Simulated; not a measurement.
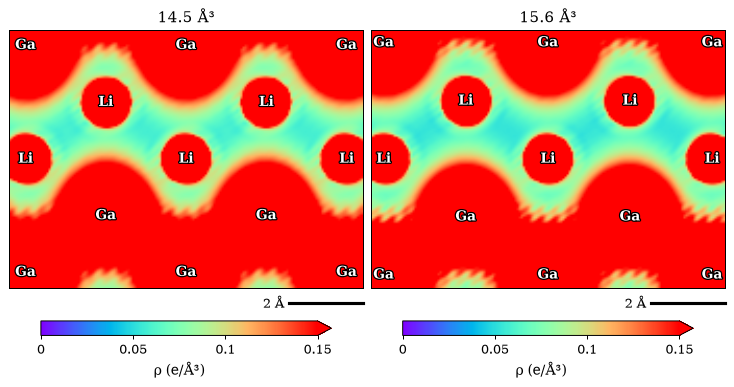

LiGa. The valence pseudo-density of cells scaled evenly to different volumes (given per atom above each panel), on the (101̄) plane of each (indices in the axes of the cell below), at one length scale and on one colour scale.

Level of theory: DFT, PBEsol, PAW with the program's default frozen-core files, scalar-relativistic.

The largest cell:

```
Li Ga
1.0
     0.00000    3.14500    3.14500
     3.14500    0.00000    3.14500
     3.14500    3.14500    0.00000
Li Ga
2 2
Direct
  0.00000 0.00000 0.00000
  0.25000 0.25000 0.25000
  0.50000 0.50000 0.50000
  0.75000 0.75000 0.75000
```

| volume (Å³/atom) | Li–Li contact in the plane (Å) | ρ at its midpoint (e/Å³) | pressure (GPa) | 
| --- | --- | --- | --- |
| 14.53 | 2.662 | 0.058 | 0.2 | 
| 14.97 | 2.689 | ? | ? | 
| 15.55 | 2.724 | 0.053 | −2.6 | 

> Estimate the missing row, and compare with the calculation.

Over the known rows ln ρ falls by 1.45 per Å of Li–Li distance (the line through the two), which gives 0.056 e/Å³ at 2.689 Å; the calculation gives 0.056 e/Å³. For the pressure, a straight line in volume between the neighbouring rows gives −1.0 GPa; the calculation gives −1.2.

Time and hardware: 3 timed runs behind this (inputs of 4 atoms) needed 9.3 to 9.8 s of wall time each, on one thread of Arm Neoverse V1. Launch command: `dft run input.yaml --threads 1 --pin off --max-ram 4096MiB --backend cpu --events-out ev --progress --plain --runs-dir out`. The hosts were shared, and the program was a development build.
